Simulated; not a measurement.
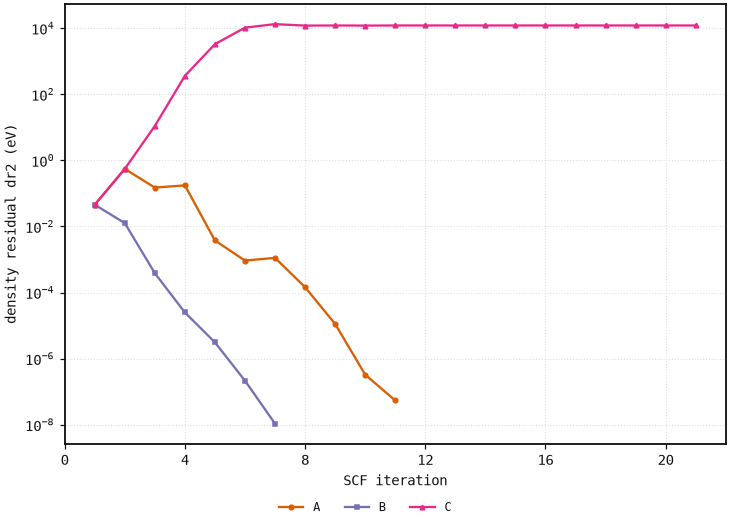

Convergence of one system under several settings.
TiSi (Pmm2, 8 atoms in the cell); the program, DFT, PBE, PAW, plane waves, scalar-relativistic; cutoff 420 eV, 7×4×5 k-mesh, Fermi–Dirac smearing of 0.1 eV.
All start from atomic densities corrected by a trained network.

Which curve belongs to which setting?
1. MSR1 mixing, preconditioner resta (dropped by the program for a metal)
2. linear mixing, beta 0.5, no preconditioner
3. default SCF settings

A is 1 (MSR1 mixing, preconditioner resta (dropped by the program for a metal)): it converged in 11 iterations.
B is 3 (default SCF settings): it converged in 7 iterations.
C is 2 (linear mixing, beta 0.5, no preconditioner): it was cut off by the time limit at iteration 21 (the residual grew by about 5 orders of magnitude and ended in a two-step oscillation of the energy, not drawn).

Timing: 3 timed runs behind this (inputs of 8 atoms; 1 unconverged or failed) lasted 7.4 s to 3.9 min of wall time each, on 2 threads of Arm Neoverse V2. The hosts were shared with other jobs. The program was a development build.
